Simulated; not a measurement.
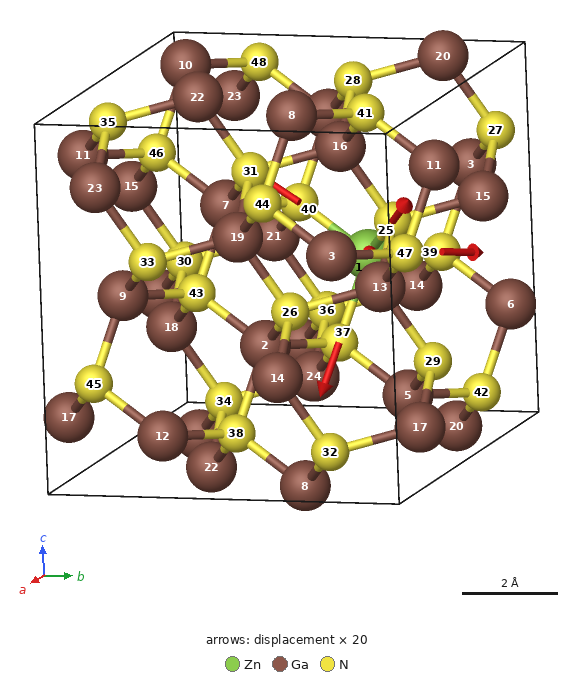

This is a relaxation of a defect cell of composition ZnGa₂₃N₂₄. The starting structure is drawn; red arrows show the displacements, 20 times their true length.

Style: ball-and-stick. Shown: the cell of the calculation, slightly off an axis.

Case: Zn on a Ga site (b), charge +0, atoms relaxed at the host's cell.

Method: DFT PBE, scalar-relativistic, plane waves, PAW. (plane-wave cutoff 420 eV; k-point mesh 2 × 2 × 2; occupations gaussian; smearing width 0.01 eV; mesh shifted by (0.5, 0.5, 0.5); collinear spin; atoms relaxed in a fixed cell; force threshold 0.025 eV/Å; at most 45 steps)

Question: Atoms of which element are displaced furthest, and by how much?

Answer: Nitrogen: up to 0.061 Å, against 0.017 Å for zinc.

Question: Describe the change and its energy.

Answer: The largest moves, 0.061 Å, are those of N atoms. Largest moves by element: N 0.061 Å, Zn 0.017 Å, Ga 0.012 Å. The lattice vectors keep their values. Among the contacts that change: N–Zn 1.967 → 2.034 Å, N–Zn 1.975 → 2.019 Å, Ga–N 1.975 → 1.942 Å, Ga–N 1.967 → 1.977 Å. Bond angles that change, for instance: Zn–N–Ga 109.8° → 107.7°. After 3 geometry steps the energy has fallen by 0.150 eV per cell of the calculation. The largest force component goes from 0.97 to 0.0063 eV/Å. Cost: 4.2 min on 4 threads of Arm Neoverse V1 (shared host), peak memory 3 GiB.

Limits of the set-up: the k-point mesh is coarse for a cell with partly filled bands; the periodic images lie only 8.3 Å apart, so the values are limited by the cell's size.
